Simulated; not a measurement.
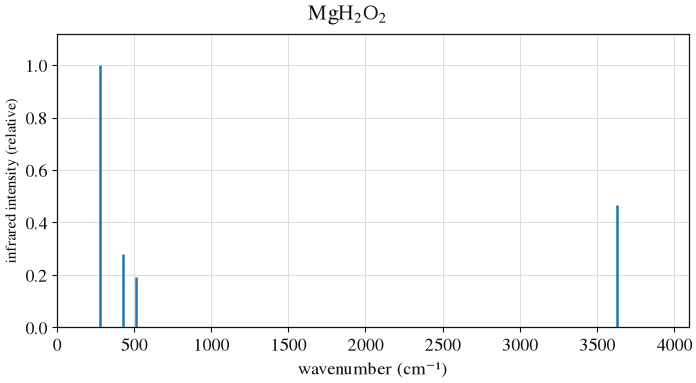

The plot gives the computed infrared spectrum of the zone-centre phonons for MgH₂O₂, space group P-3m1 (No. 164). The spectrum is scaled to its strongest line. These are zero-field (TO) frequencies; inactive modes don't show.

Structure:
```
CELL_PARAMETERS angstrom
3.02737 0.00000 0.00000
-1.51368 2.62178 0.00000
0.00000 0.00000 4.26218
ATOMIC_POSITIONS crystal
Mg 0.00000 0.00000 0.00000
H 0.33333 0.66667 0.47093
H 0.66667 0.33333 0.52907
O 0.33333 0.66667 0.24172
O 0.66667 0.33333 0.75828
```

Method: infrared-active and silent optical phonons at the zone centre of an insulator with atoms at rest in the given cell, intensity summed over the level, zero macroscopic field, imaginary frequencies are negative; PAW. Level: LDA, no spin polarisation.

- wave cutoff: 420 eV
- k mesh: 9×9×6
- occupations: fixed
- pressure: 8 GPa

### Which are the strongest infrared lines?

The strongest infrared line is at 283.5 cm⁻¹, followed by 3632.3 (47 % of it), 432.0 (28 % of it) and 512.7 (19 % of it).

Keep in mind: odd k mesh can miss points on the zone edge.

The computed values:

```
frequency (cm⁻¹)  degeneracy  infrared ((D/Å)²/amu)
           283.5           2                   37.7
           333.5           2                      0
           432.0           2                   10.6
           512.7           1                   7.27
           523.2           1                      0
           994.8           2                      0
          3533.8           1                      0
          3632.3           1                   17.6
```

Timing: the LDA phonon run behind this took 2 min of wall time on one thread of Arm Neoverse N1. Launch command: `dft run input.yaml --threads 1 --pin off --max-ram 1228MiB --backend cpu --events-out ev --progress --plain --runs-dir out`. The host was shared, so the time is rough. The program was a development build.
